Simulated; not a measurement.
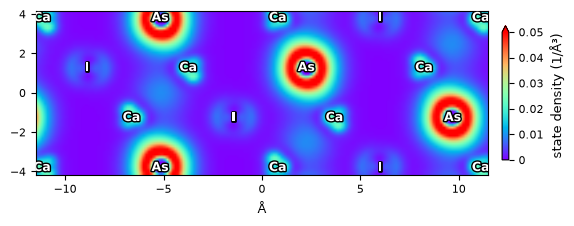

*Ca$_{2}$AsI. Density of the Kohn–Sham states from −2.0 to 0.0 eV about the valence-band maximum (the whole upper valence band), scaled to one electron a cell: a map on the (110) plane of the conventional cell.*

Space group R-3m; the calculation finds a residual pressure of about −3 GPa at this fixed cell. Spin-orbit coupling, left out here, splits and shifts the levels of such heavy elements, by tenths of an eV up to several eV.

Method: DFT LDA, scalar-relativistic, plane waves, PAW.

In a PAW calculation such maps are meaningful between the atoms, not at the nuclei.

What is the character of these states?

Löwdin projections on the PAW files' atomic orbitals give As 4p (85 %).
In space (atomic cells sized by Bader volumes) the density divides as As about 75 %, Ca about 15 % and I about 10 %.
It nearly vanishes midway along the shortest Ca–I contact.
The group holds 6 electrons when full, in the cell of the calculation (4 atoms).

Run time: 82 s on 1 thread of Arm Neoverse N1, on a shared host, peak memory 0.71 GiB.
